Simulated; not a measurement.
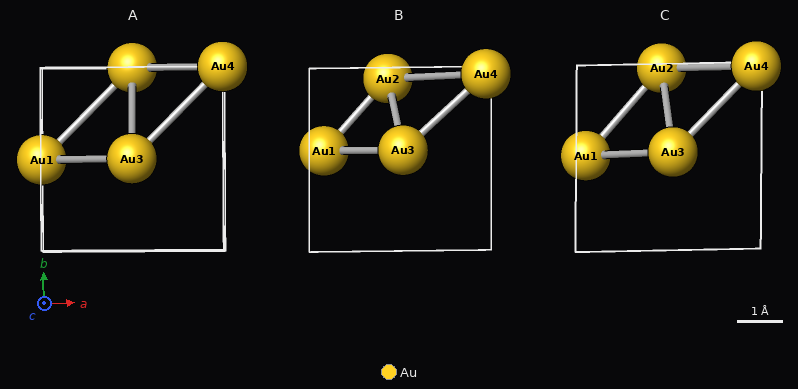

3 geometries from one relaxation of solid Au (set up in P1), in shuffled order. The picture is a ball-and-stick view of the cell of the calculation, seen along the c axis.

Case: all atoms moved at random, sigma 0.25 Å for each component, cell strained at random, sigma 0.01; relaxed back.

These are results of DFT PBEsol, scalar-relativistic, plane waves, PAW, not measurements. Set-up: plane-wave cutoff 420 eV; k-point mesh 8 × 8 × 8; occupations gaussian; smearing width 0.15 eV; no spin polarisation; cell and atoms relaxed; force threshold 0.01 eV/Å; at most 80 steps.

### Order the frames from highest to lowest energy.

B, C, A. They are steps 0, 1, 5, at +5.044 eV per cell of the calculation, +0.755 eV per cell of the calculation relative to the last. The atom that moves furthest relative to the cell is Au1 (0.43 Å along [−2 −1 −1]). The volume changes by −0.9 %, with a 4.072 → 4.075 Å (+0.1 %), b 4.102 → 4.093 Å (−0.2 %), c 4.122 → 4.087 Å (−0.9 %), α 90.8° → 90.0°, β 88.8° → 90.0°, γ 89.3° → 90.0°. Some distances before and after: Au1–Au2 3.661 → 2.888 Å, Au1–Au2 (another image) 2.157 → 2.888 Å, Au2–Au3 3.535 → 2.892 Å, Au1–Au3 3.427 → 2.886 Å. Within 0.06 Å the space group is P1 at the start and Fm-3m at the end; at a tighter tolerance it can be lower. After 4 accepted moves (5 points after the start) the energy has fallen by 5.044 eV per cell of the calculation. Largest force component: 13 eV/Å at the start, 0.00096 eV/Å at the end. The pressure goes from 45.34 to −0.03 GPa. The SCF was repeated once at an unchanged geometry on a basis and grid sized afresh for the cell, which shifted the energy by 0.2 meV per cell of the calculation at most. Cost: 6.2 min on 1 thread of Oxide Virtual Turin-like Processor (Zen 5), with other jobs on the host, peak memory 0.82 GiB.
